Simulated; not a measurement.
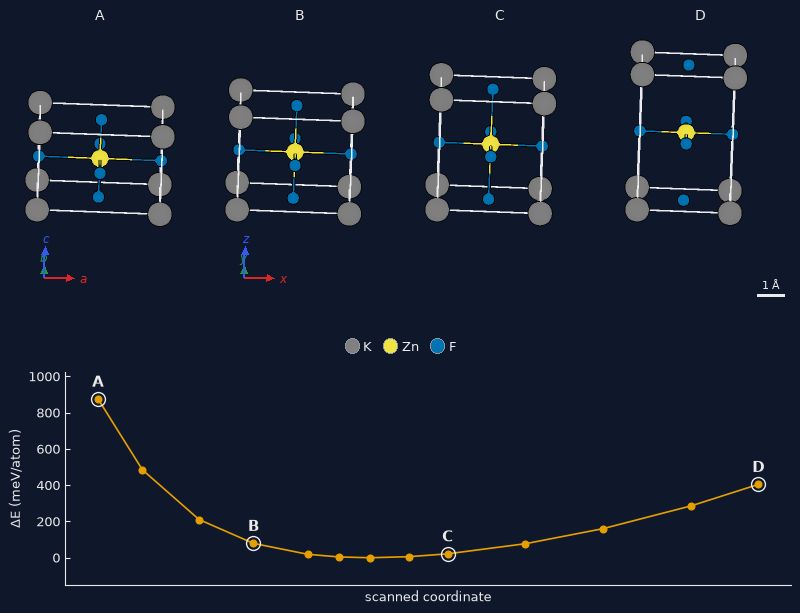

A scan of crystalline KZnF3 (Pm-3m) along one coordinate. x, y and z are the Cartesian axes of the input. The picture is a ball-and-stick view of the cell of the calculation, seen along the b axis, with a slight tilt.

All numbers below come from DFT PBE, scalar-relativistic, plane waves, PAW. (plane-wave cutoff 420 eV; k-point mesh 6 × 6 × 6; occupations gaussian; smearing width 0.05 eV; no spin polarisation). Energies (free energies at the smearing named) are counted from the cell as listed in its source, which wasn't relaxed.

### Which coordinate changes from frame to frame?

The ratio of the cell's length along z to its lengths across, counted as 1 for the reference, is changed at fixed volume (a tetragonal or Bain path), with the atoms kept at their fractional coordinates. In the frames the relative ratio is 0.65 (A), 0.85 (B), 1.10 (C), 1.50 (D). Of the computed points the lowest is at the relative ratio 1.00, 0 meV/atom. At the ends of the scan the energy is 875 meV/atom (0.65) and 404 meV/atom (1.50). The unrelaxed reference is under a pressure of 4.6 GPa. The distortion takes the space group from Pm-3m to P4/mmm. At the relative ratio 1.50 the cell of the drawing goes a 4.050 → 3.538 Å, b 4.050 → 3.538 Å, c 4.050 → 5.307 Å.

Time and hardware: 13 of the runs behind this (PBE single point; inputs of 5 atoms) needed 3.1 to 5 s of wall time each (median 4.1 s), on one thread of Arm Neoverse V2. Launch command: `dft run input.yaml --threads 1 --pin off --max-ram 2560MiB --backend cpu --events-out ev --progress --plain --runs-dir out`. The hosts were shared with other jobs. The program was a development build.
